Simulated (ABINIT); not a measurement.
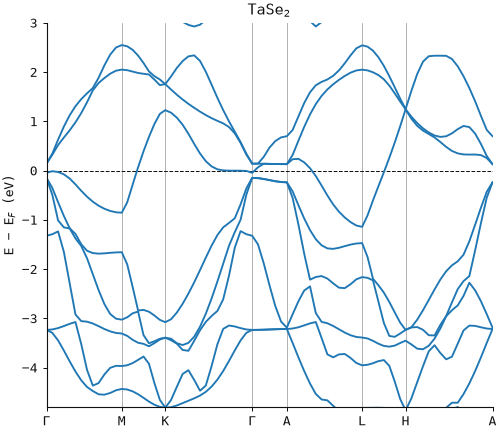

Band structure. Energies are counted from the Fermi level. The path runs straight from each named point to the next.

Which Bravais lattice do the labels of the path belong to?

Answer. A hexagonal (primitive) lattice: the path Γ–M–K–Γ–A–L–H–A runs through the special points of its Brillouin zone.

System: CdI2-type TaSe₂, space group P-3m1, 3 atoms in the cell.

Space group P-3m1 (No. 164). a = 3.510 Å, b = 3.510 Å, c = 6.600 Å, α = 90.00°, β = 90.00°, γ = 120.00°
```csv
atom,site,symmetry,x,y,z
Ta,1a,-3m.,0.0000,0.0000,0.0000
Se,2d,3m.,0.3333,0.6667,0.2466
```

Computed with ABINIT 10.8.3 (patched build): BP86, JTH PAW PBE v2.0, no spin polarisation, no spin-orbit coupling, 9×9×4 k mesh, 517 eV cutoff, Fermi-Dirac smearing of 0.05 eV.

Is there a gap at the Fermi level?

Answer. A metal: bands cross the Fermi level along this path.

Which levels at K lie nearest to the Fermi level?

Answer. At K the nearest levels lie 3.08 eV below and 1.23 eV above the Fermi level.

The PAW data sets were made with another functional. An odd number of electrons without spin polarisation forces a metal. Spin-orbit coupling is left out, which matters for Ta and Se. The cell is a database's computed one. Bands are joined in order of energy, so crossings between the computed points show as kinks or gaps.

Time and hardware: the BP86 band structure behind this (3 atoms in its input) took 2.2 min of wall time on one thread of Intel Xeon at 2.7 GHz. Command: `abinit run.abi > log 2>&1`. The host was shared with other jobs.
